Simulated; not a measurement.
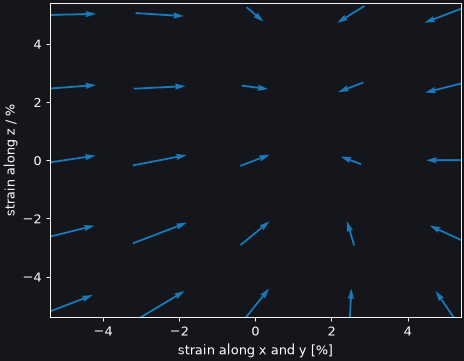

TaN (Fm-3m, No. 225; 2 atoms in the cell). The cell is strained homogeneously, by one strain along x and y and another along z, with fractional coordinates fixed (x, y and z along the cube axes). First axis: strain along x and y. Second axis: strain along z. Grid: 5 × 5 points. Points are written as (first, second). The reference cell is the one listed in the database, not relaxed at this level. All numbers below come from an electronic-structure code, DFT PBE, scalar-relativistic, plane waves, PAW. Settings: cutoff 420 eV, k-mesh 18×18×18, gaussian smearing 0.15 eV, no spin polarisation.

The picture shows arrows along the force (downhill), their lengths compressed.

> The arrows alone are given. Where is the energy lowest?

The arrows converge at about (1.4 %, 1.3 %) (read from the interpolated surface).

The energy map of the same scan:

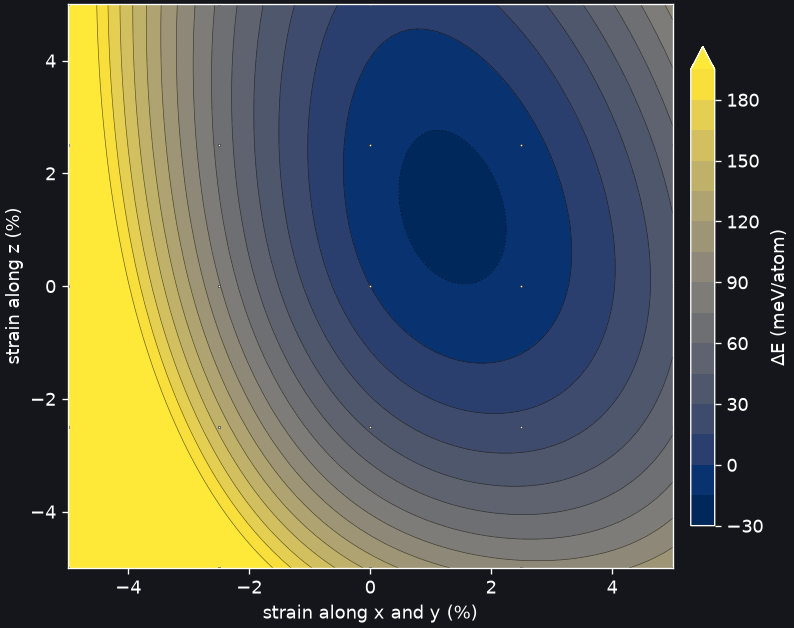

Energies are in meV/atom, from the unstrained cell; between grid points the surface is interpolated.
